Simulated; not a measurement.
# Au: a failed or faulty run and its cure

System: Au (Cmcm, 2 atoms in the cell).
Method of the first run: DFT, PBEsol, all-electron LAPW.

The structure derives from a Materials Project entry. Text and figures count atoms from 1; the logs count them from 0 in places.

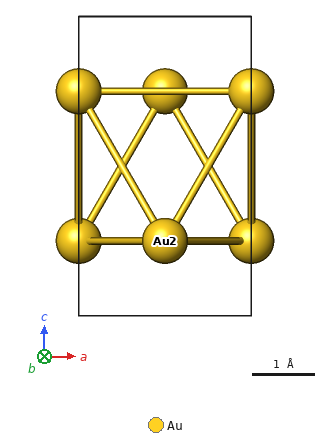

Figure 1. The structure as given in the input (ball-and-stick view of the cell 2 times as large as that of the calculation, set on its symmetry axes, along the b axis; atoms are numbered from 1 in the order of the input). An atom can appear more than once, as a periodic image. Near neighbours in the periodic cell (some may lie outside the picture): Au has 12 Au at 2.82 to 2.97 Å.

Input file, the first run:
```yaml
crystal:
  lattice:
    - [1.411309965, -2.555933025, 0.0]
    - [1.411309965, 2.555933025, 0.0]
    - [0.0, 0.0, 4.89316961]
  atoms:
    - { symbol: Au, position: [0.66532797, 0.33467203, 0.75] }
    - { symbol: Au, position: [0.33467203, 0.66532797, 0.25] }
kpoints:
  mp_grid: { grid: [12, 12, 6] }
scf:
  occupations: { method: fermi_dirac, width: 0.05 }
  max_iter: 50
hamiltonian:
  xc: pbesol
  pseudopotentials: { kind: all_electron, lapw: { basis_error: 0.001 } }
output:
  forces: true
  stress: true
  eigenvalues: true
  populations: true
magnetization:
  spin_polarized: 2.5
```

Launched with:
```bash
dft run input.yaml --threads 1 --pin off --max-ram 2048MiB --backend cpu --events-out ev --progress --plain --runs-dir out
```

Hardware: 1 thread of Arm Neoverse V1, 112 GiB of memory available, shared host.

Output (the first run):
```
Error: YAML parse error: error: line 23 column 19: invalid boolean (strict mode expects true/false)
  --> <input>:23:19
   |
21 |   populations: true
22 | magnetization:
23 |   spin_polarized: 2.5
   |                   ^ invalid boolean (strict mode expects true/false)
```

Diagnose this run and give a change of the input that cures it.

Answer. This input holds a deliberate fault: a value of the wrong type (`magnetization.spin_polarized`). The program refused the input: “YAML parse error: error: line 23 column 19: invalid boolean (strict mode expects true/false) --> <input>:23:19 | 21 | populations: true 22 | magnetization: 23 | spin_polarized: 2.5 | ^ invalid boolean (strict mode expects true/false)”

A run of the same system that converges differs from this input as follows (lines with − go, lines with + come):
```diff
-  max_iter: 50
-magnetization:
-  spin_polarized: 2.5
```

Output, shortened to warnings, some set-up lines, iterations and results (the second run):
```
Basis set: ecut = 260.7551358058223 eV, 337 PW (Γ), FFT grids on a1+a2, a2, a3, exchange–correlation at level 2
Symmetry: 8 space group operations
k-points: 172 of 864
Initial density: superposition of atomic densities (chi_scale 0.1, normalization cell)
[...]
SCF iter   1: F=—  HF=-1034165.923163 eV  |F-HF|=—  |Δ(HF+E_count)|=         —  Δρ=2.92e-2  dr2=1.94e-1  ethr=2.25e-4  ⟨swp⟩=3.0  Hψ=55003  notcnv=0
SCF iter   2: F=—  HF=-1034165.988291 eV  |F-HF|=—  |Δ(HF+E_count)|=   6.51e-2  Δρ=8.73e-3  dr2=1.50e-2  ethr=1.74e-5  ⟨swp⟩=2.0  Hψ=46321  notcnv=0
SCF iter   3: F=—  HF=-1034165.325550 eV  |F-HF|=—  |Δ(HF+E_count)|=   6.63e-1  Δρ=3.88e-3  dr2=3.42e-3  ethr=1.74e-5  ⟨swp⟩=3.0  Hψ=29260  notcnv=0
SCF iter   4: F=—  HF=-1034165.313452 eV  |F-HF|=—  |Δ(HF+E_count)|=   1.21e-2  Δρ=1.37e-3  dr2=4.28e-4  ethr=3.98e-6  ⟨swp⟩=2.0  Hψ=25821  notcnv=0
SCF iter   5: F=—  HF=-1034165.313246 eV  |F-HF|=—  |Δ(HF+E_count)|=   2.07e-4  Δρ=2.69e-4  dr2=1.70e-5  ethr=4.98e-7  ⟨swp⟩=2.0  Hψ=25821  notcnv=0
SCF iter   6: F=-1034165.313261 eV  HF=-1034165.313261 eV  |F-HF|=5.13e-8  |Δ(HF+E_count)|=   1.51e-5  Δρ=1.77e-5  dr2=7.54e-8  ethr=1.98e-8  ⟨swp⟩=2.4  Hψ=25919  notcnv=0
SCF 1 converged in 6 iterations: F = -1034165.313261 eV  dr2 = 7.54e-8
SCF converged after 6 iterations
Free energy (F): -1034165.313261 eV
Harris-Foulkes:  -1034165.313261 eV  (|F-HF|=5.13e-8)
Internal energy: -1034165.307280 eV  (E = F + TS)
E sigma→0 (E₀):  -1034165.310270 eV
Entropy (-TS):   -0.005981 eV (-2.991 meV/atom)
Fermi energy:    23.826231 eV
--- Per-component energies (eV) ---
  E_band       = -7782.627042
  E_kinetic    = 1178599.846850
  E_xc         = -19542.224023
  E_electrostatic = -2193222.930107  (all electrons and nuclei)
  E_smearing   = -0.005981  (= −TS)
  E_closure    = 0.000000  (closes the sum)
  E_atoms      = -1034157.510330  (free atoms, spherical and without spin; not in F)
  Σ components = -1034165.313261   (vs F -1034165.313261, Δ=0.00e0)
  Basis errors (estimates in eV, not in F): energy 2.6e-4 per atom: plane waves 2.3e-4 (1.2e-4 summed), levels above the bands 5.9e-168, relativity 4.9e-9, radial functions 2.7e-5, core shells 2.8e-8; eigenvalues (radial functions only) 1.5e-5; not estimated: angular momenta, meshes, grids; target …
--- Forces (eV/Å), atoms counted from 1 ---
  atom   1  Au     0.00000000     0.00640803     0.00000000
  atom   2  Au     0.00000000    -0.00640803    -0.00000000
  max |Σ_I F_I| component: 8.67e-19 eV/Å
--- Stress (GPa, compression-positive) ---
       -4.999974      -0.000000       0.000000
       -0.000000      -5.536531       0.000000
        0.000000       0.000000      -5.213489
  P = ⅓ Tr σ = -5.2500 GPa (-52.500 kbar)
--- Löwdin populations: 2 sites ---
  site symbol       q [e]
     0     Au     78.8473
     1     Au     78.8473
  spilling = 0.001933 (of n_electrons = 158.000000)
```

The two runs side by side:

```tsv
quantity	the first run	the second run
outcome	refused	converged
free energy per atom (eV)	–	−517082.6566
pressure (GPa)	–	−5.25
volume per atom (Å³)	–	17.65
largest force (eV/Å)	–	0.006
SCF iterations	–	6
irreducible k-points	–	172
plane waves at Γ	–	337
```

Notes on the second run: Spin–orbit coupling is left out, which matters for Au. The cell is under a tension of 5.2 GPa at this level, so it is not at its equilibrium volume.
